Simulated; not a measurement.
System: CoSi, space group P2_13 (No. 198).

Structure:
```
CELL_PARAMETERS angstrom
4.38583 0.00000 0.00000
0.00000 4.38583 0.00000
0.00000 0.00000 4.38583
ATOMIC_POSITIONS crystal
Co 0.14564 0.14564 0.14564
Co 0.35436 0.85436 0.64564
Co 0.64564 0.35436 0.85436
Co 0.85436 0.64564 0.35436
Si 0.84333 0.84333 0.84333
Si 0.65667 0.15667 0.34333
Si 0.34333 0.65667 0.15667
Si 0.15667 0.34333 0.65667
```

Computed with an electronic-structure code: all atoms of one element of a crystal moved along a line, all else fixed, by plane-wave density functional theory with PAW datasets, free energies less that of the undisturbed cell; scalar-relativistic. Level: PBEsol, no spin polarisation.

- wave cutoff: 420 eV
- k mesh: 10×10×10
- occupations: Gaussian
- smearing width: 0.15 eV
- k shift: (0, 0, 0) (mesh steps)
- start: relaxed
- moved element: Co
- direction: (0, 0, 1) (Cartesian unit vector)

The points at displacement −0.15, −0.05, 0.1 and 0.2 follow from computed ones by symmetry.

Describe the result: the energy change against displacement. The displacement takes the values −0.200, −0.150, −0.100, −0.050, 0.000, 0.025, 0.050, 0.075, 0.100, 0.125, 0.150, 0.175, 0.200 Å.

The energy rises on both sides of the starting structure, which is therefore the lowest of these points. The energy change is 0.7103 eV/cell at displacement −0.200 Å and 0.7103 eV/cell at 0.200 Å; the lowest computed point is at displacement 0.000 Å (0.0000 eV/cell), in a single well. The harmonic force constant k (E = k x²/2 near the start) is 34.3 eV/Å².

| displacement (Å) | energy change (eV/cell) |
| --- | --- |
| −0.200 | 0.7103 |
| −0.150 | 0.3936 |
| −0.100 | 0.1731 |
| −0.050 | 0.0430 |
| 0.000 | 0.0000 |
| 0.025 | 0.0107 |
| 0.050 | 0.0430 |
| 0.075 | 0.0970 |
| 0.100 | 0.1731 |
| 0.125 | 0.2718 |
| 0.150 | 0.3936 |
| 0.175 | 0.5395 |
| 0.200 | 0.7103 |

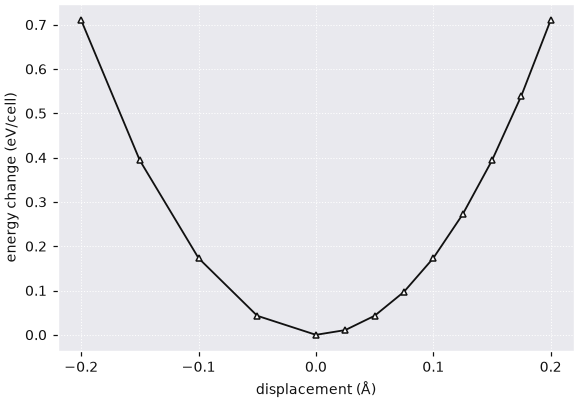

Limits of the calculation: no spin polarisation, a magnetic state may lie lower.

Time and hardware: 9 of the runs behind this (PBEsol single point; inputs of 8 atoms) needed 18 to 24 s of wall time each (median 18 s), on 2 threads of AMD EPYC 9R45 (Zen 5) or Arm Neoverse V2. Launch command: `dft run input.yaml --threads 2 --pin off --max-ram 5120MiB --backend cpu --events-out ev --progress --plain --runs-dir out`. The hosts were shared, and the program was a development build.
